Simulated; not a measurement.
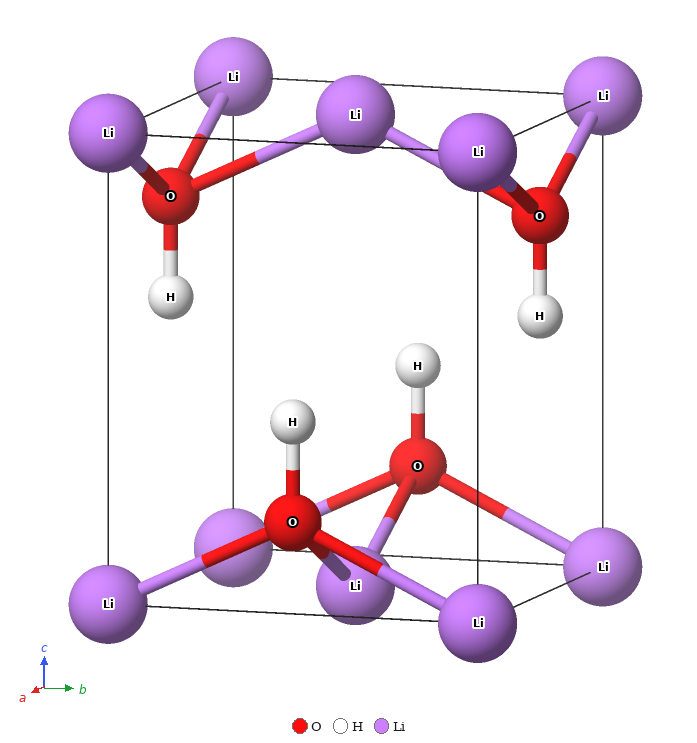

A ball-and-stick rendering, viewed slightly off an axis. The conventional unit cell is drawn as a box.

Lattice: a = 3.598 Å, b = 3.598 Å, c = 4.398 Å, α = 90.00°, β = 90.00°, γ = 90.00°.

Pairs joined by sticks: H–O up to 1.27 Å, Li–O up to 2.51 Å (cut-off distances).

Question: Determine the stoichiometry.

Answer: LiHO. The cell holds 2 Li, 2 H, 2 O, counting shared atoms by their share.

Question: What does the coordination shell of H look like?

Answer: Each H has one O at about 0.9 Å.

Question: In how many dimensions do the bonds extend?

Answer: The contacts within bonding distance build LiHO layers parallel to (001).

About the cell: it is a structure as deposited in the Crystallography Open Database, scaled to 104.5 % of the listed volume, and it is unrelaxed. The program was used for an electronic-structure calculation on it.

At this level of theory the cell isn't at rest (forces up to 1.8 eV/Å), so its distances can differ from those at equilibrium, the more so the softer the solid.

The run behind this (6 atoms in its input) took 68 s (wall time) on one thread (processor not recorded). The program was a development build.
